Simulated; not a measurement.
Input

```
crystal:
  lattice:
    - [3.6559672437, 0.0, 0.0]
    - [0.0, 3.6559672437, 0.0]
    - [0.0, 0.0, 8.0500237411]
  atoms:
    - { symbol: Hf, position: [0.0, 0.5, 0.2749318568] }
    - { symbol: Hf, position: [0.5, 0.0, 0.7250681432] }
    - { symbol: Ge, position: [0.0, 0.0, 0.0] }
    - { symbol: Ge, position: [0.5, 0.5, 0.0] }
    - { symbol: S, position: [0.0, 0.5, 0.6190685677] }
    - { symbol: S, position: [0.5, 0.0, 0.3809314323] }
basis:
  ecutwfc: 420
kpoints:
  mp_grid: { grid: [10, 10, 6] }
hamiltonian:
  xc: pbesol
scf:
  occupations: { method: gaussian, width: 0.1 }
output:
  forces: true
  stress: true
  eigenvalues: true
  write_density: true
  write_potential: true
  elf: true
  volumetric_format: npy
relax:
  adjacent_minimum: "off"
  f_tol: 0.01
  max_steps: 30
  cell: { stress_tol: 0.1, fix: [volume] }
```

Command:

```sh
dft run input.yaml --threads 1 --pin off --max-ram 2560MiB --backend cpu --events-out ev --progress --plain --runs-dir out
```

Below, planes, directions and counts refer to the conventional cell (a = 3.66 Å, b = 3.66 Å, c = 8.05 Å, α = 90.00°, β = 90.00°, γ = 90.00°).

Space group P4/nmm; changed on purpose from its base cell (volume × 1.06, shape and atoms relaxed); computed pressure about −7 GPa in this cell.

These are results of DFT PBEsol, scalar-relativistic, plane waves, PAW, not measurements.

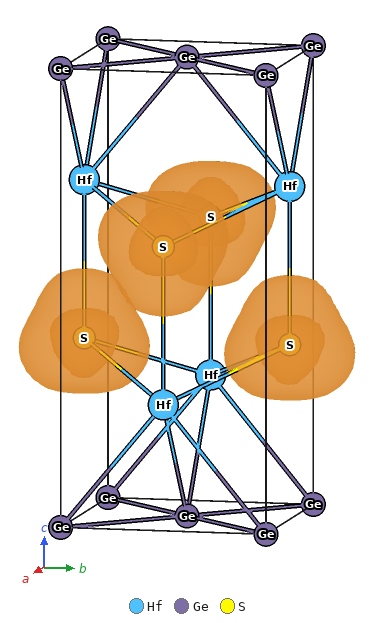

HfGeS. Isosurface of the ELF at 0.75 (orange), seen slightly off an axis. Core shells and regions of very low density are left out. Sticks mark near contacts.

Question: Where are the electrons localised?

Answer: The ELF exceeds this value in two regions wrapped around S (the valence shell of each), counted in one cell of 6 atoms. Regions shared between cells count once. Along the contacts the grid gives the following. Ge–Ge (2.59 Å): the ELF reaches about 0.55 near the midpoint. Hf–S (2.72 Å): the ELF peaks at about 0.90 in the valence shell of S, 0.9 Å from its nucleus, and is about 0.35 at the midpoint.

Time and hardware: a run of the PBEsol fixed-volume relaxation behind this (6 atoms in its input) took 1.9 min on one thread of Arm Neoverse V2, with a peak memory of 0.65 GiB. The host was shared, so the time is rough. The program was a development build.
